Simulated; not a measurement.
BN

```
CELL_PARAMETERS angstrom
1.27697 -2.21178 0.00000
1.27697 2.21178 0.00000
0.00000 0.00000 12.93056
ATOMIC_POSITIONS crystal
B 0.33333 0.66667 0.22461
B 0.33333 0.66667 0.55150
B 0.33333 0.66667 0.87839
B 0.66667 0.33333 0.06117
B 0.66667 0.33333 0.38806
B 0.66667 0.33333 0.71495
N 0.33333 0.66667 0.10221
N 0.33333 0.66667 0.42910
N 0.33333 0.66667 0.75599
N 0.66667 0.33333 0.91943
N 0.66667 0.33333 0.26565
N 0.66667 0.33333 0.59254
```

Space group P3m1; a cell that goes back to a database of computed crystals (as listed there, or changed since), not necessarily the ambient phase; not relaxed (largest force 1.8 eV/Å); computed pressure about −9 GPa in this cell.

These are results of DFT r2SCAN, scalar-relativistic, plane waves, PAW, not measurements.

Core electrons are frozen (PAW), and the valence fields are smoothed inside the atomic spheres.

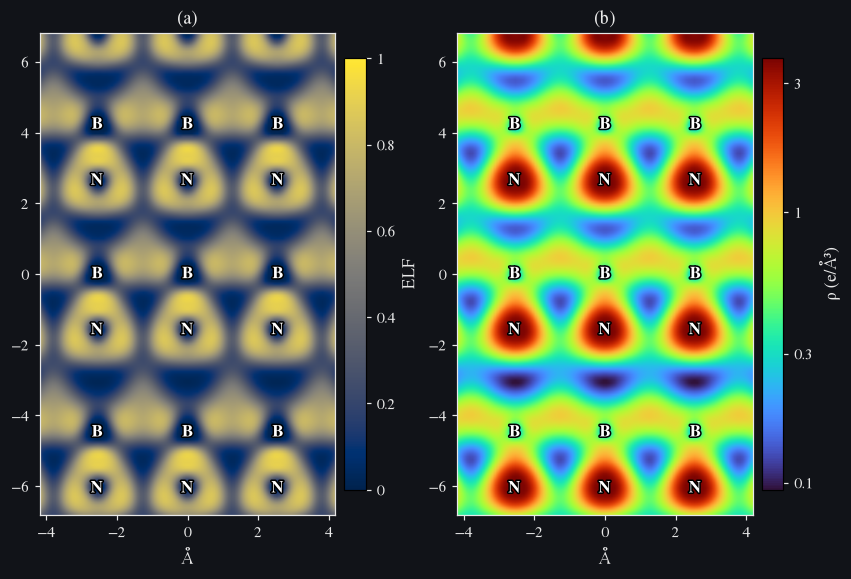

Figure 1. (a) electron localisation function; (b) valence charge density (pseudo) on the (010) plane of the conventional cell.

Interpret the plot.

- Atoms in the plane: B and N.
- Atoms just off the plane (B, 0.7 Å away and N, 0.7 Å away) can leave unmarked features too.
- B–N (1.58 Å): the density is about 1.4 e/Å³ at the midpoint; the ELF peaks at about 0.95 between the atoms; a shared but strongly polarised pair.
- Between the atoms the lowest density in this plane is 0.09 e/Å³.

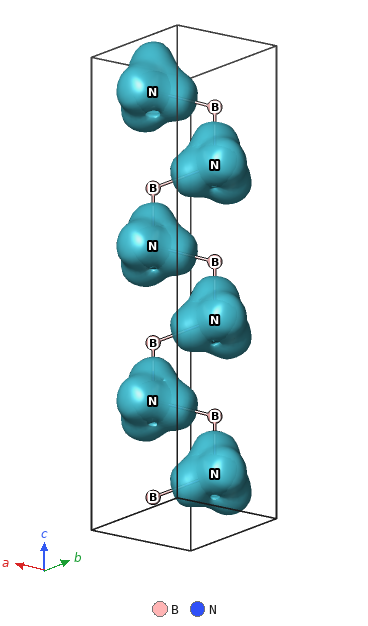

Figure 2. Isosurface of the ELF at 0.7 (cyan), seen at an oblique angle. Only the valence region is drawn (cores and ρ < 0.01 e/Å³ removed). Sticks mark near contacts.

Identify the bonds, lone pairs and shells in this picture.

At this value the surface marks out six regions on N in which the atom's valence shell and bonds are merged, counted in one cell of 12 atoms. Any copies at cell faces, edges or corners count once. Along the contacts the grid gives the following. B–N (1.57 Å): the ELF peaks at about 0.95 between the atoms, as expected for a shared but strongly polarised pair.

Does the calculation make it a metal, or give it a gap?

It is gapped, with a Kohn–Sham gap of 5.7 eV at the computed k-points (the band edges may lie off the mesh, which would make the gap smaller).

Cost: the r2SCAN single point behind this (12 atoms in its input) took 5.9 s of wall time on 2 threads of virtual AMD Turin (Zen 5), with a peak memory of 0.51 GiB. Launch command: `dft run input.yaml --threads 2 --pin off --max-ram 5120MiB --backend cpu --events-out ev --progress --plain --runs-dir out`. The host was shared with other jobs. The program was a development build.
